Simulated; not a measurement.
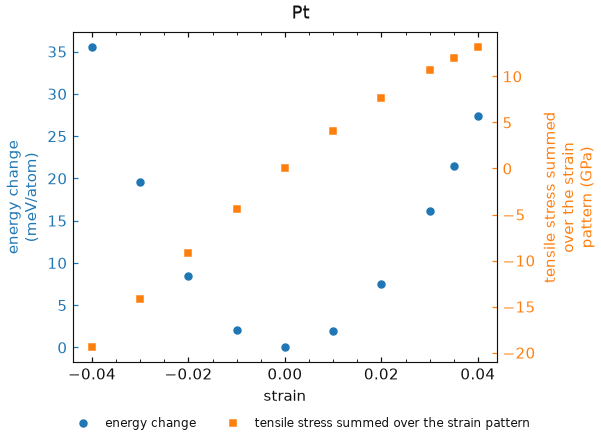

Computed with an electronic-structure code: homogeneous strain of a crystal along one Voigt pattern with engineering shear, fractional coordinates fixed, by plane-wave density functional theory with PAW datasets, free energies less that of the undisturbed cell; scalar-relativistic. Level: PBEsol, no spin polarisation.

wave cutoff 420 eV; k mesh 18×18×10; occupations Gaussian; smearing width 0.15 eV; k shift (0, 0, 0) (mesh steps); start as given; strain pattern (1, -1, 0, 0, 0, 0) (xx yy zz yz xz xy with engineering shear).

Starting cell:
```xyz
2
Lattice="2.7607 0.0000 0.0000 -1.3803 2.3908 0.0000 0.0000 0.0000 4.7921" Properties=species:S:1:pos:R:3 pbc="T T T"
Pt    1.3803    0.7969    3.5941
Pt    0.0000    1.5939    1.1980
```

Caption: Energy change and tensile stress summed over the strain pattern against strain for Pt, space group P6_3/mmc (No. 194).

The energy rises on both sides of the starting structure, which is therefore the lowest of these points. The energy change is 35.54 meV/atom at strain −0.040 and 27.37 meV/atom at 0.040; the lowest computed point is at strain 0.000 (0.00 meV/atom). The tensile stress summed over the strain pattern rises from −19.4 GPa at strain −0.040 to 13.2 GPa at 0.040, and changes sign near 0.000. The slope of tensile stress is 426 GPa.

Note: reference crystal is not relaxed.

Time and hardware: 10 of the runs behind this (PBEsol single point; inputs of 2 atoms) took 14 to 42 s of wall time each (median 29 s), on one thread of Intel Xeon at 2.5 GHz (Skylake/Cascade Lake). Launch command: `dft run input.yaml --threads 1 --pin off --max-ram 2560MiB --backend cpu --events-out ev --progress --plain --runs-dir out`. The hosts were shared, and the program was a development build.
